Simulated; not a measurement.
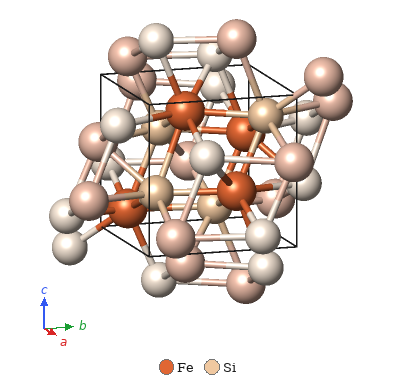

View slightly off an axis, drawn as a ball-and-stick model. The wireframe shows the conventional unit cell. Bonded atoms from the next cells complete the picture, in fainter colours.

Cell: a = 4.40 Å, b = 4.40 Å, c = 4.40 Å, α = 90.00°, β = 90.00°, γ = 90.00°.

Bond cut-offs: Fe–Si up to 2.84 Å (cut-off distances).

Q: Formula?

A: FeSi. The cell holds 4 Fe, 4 Si, counting shared atoms by their share.

Q: What space-group symmetry does the structure have?

A: P2_13 (No. 198), with Fe on 4a and Si on 4a.

Q: How many neighbours does Si have, and of what kind?

A: Seven Fe at about 2.3 to 2.5 Å.

Provenance: a measured structure from the Crystallography Open Database. The structure drawn was relaxed with the program, DFT PBEsol, scalar-relativistic, plane waves, PAW.

Timing: a run of the PBEsol cell relaxation behind this (8 atoms in its input) took 40 s (wall time) on 2 threads of Intel Xeon Platinum 8488C (Sapphire Rapids), with a peak memory of 0.49 GiB. The host was shared, and the program was a development build.
